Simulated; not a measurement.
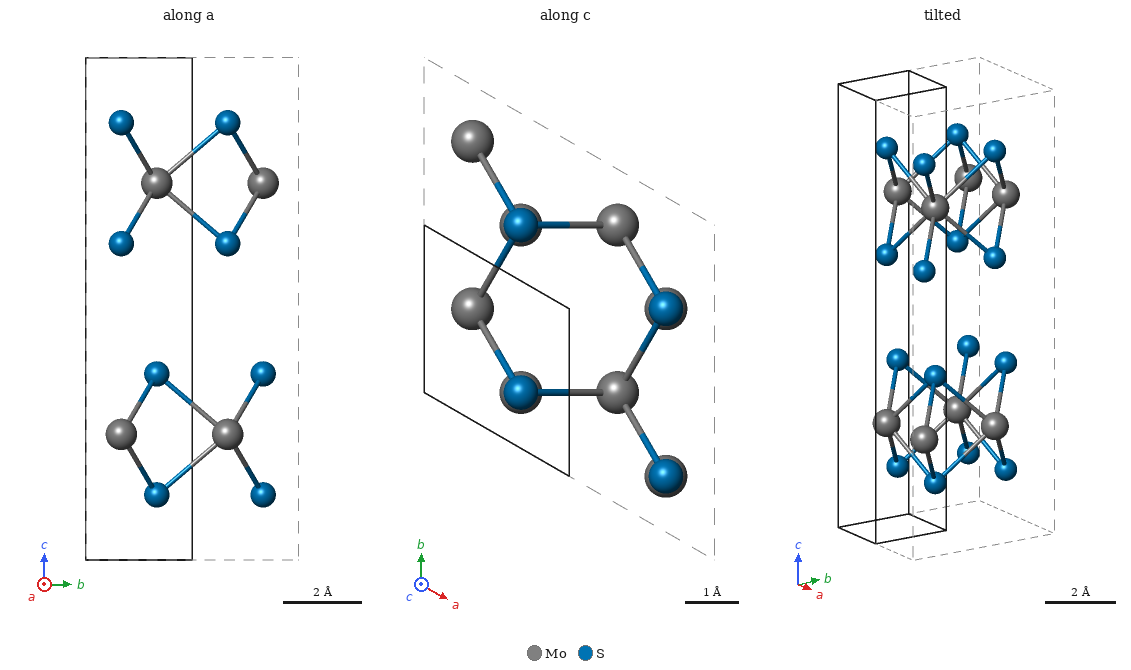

This ball-and-stick model is shown along the a axis, along the c axis and slightly off an axis. The conventional unit cell (solid box) is repeated to 2×2×1 cells.

Summary of the structure:

The material is MoS$_{2}$. The lattice is primitive hexagonal and the space group P6_3/mmc (No. 194). This arrangement goes by the name 2H molybdenite (MoS₂) type. With Z = 2, the cell contains 2 Mo, 4 S. Mo is linked to six S in a trigonal prismatic arrangement at about 2.4 Å. Around each S lie three Mo in a trigonal pyramidal arrangement at about 2.4 Å. Some metal-metal contacts may not be counted. The contacts within bonding distance build MoS2 layers parallel to (001).

It goes back to a structure listed in the Materials Project. It was relaxed with DFT PBE, scalar-relativistic, plane waves, PAW under a constraint or pressure on the cell, so some stress remains.

Cost: the run behind this (6 atoms in its input) needed 40 s of wall time on one thread of Intel Xeon 6975P-C (Granite Rapids), with a peak memory of 0.51 GiB. The host was shared, so the time is rough. The program was a development build.
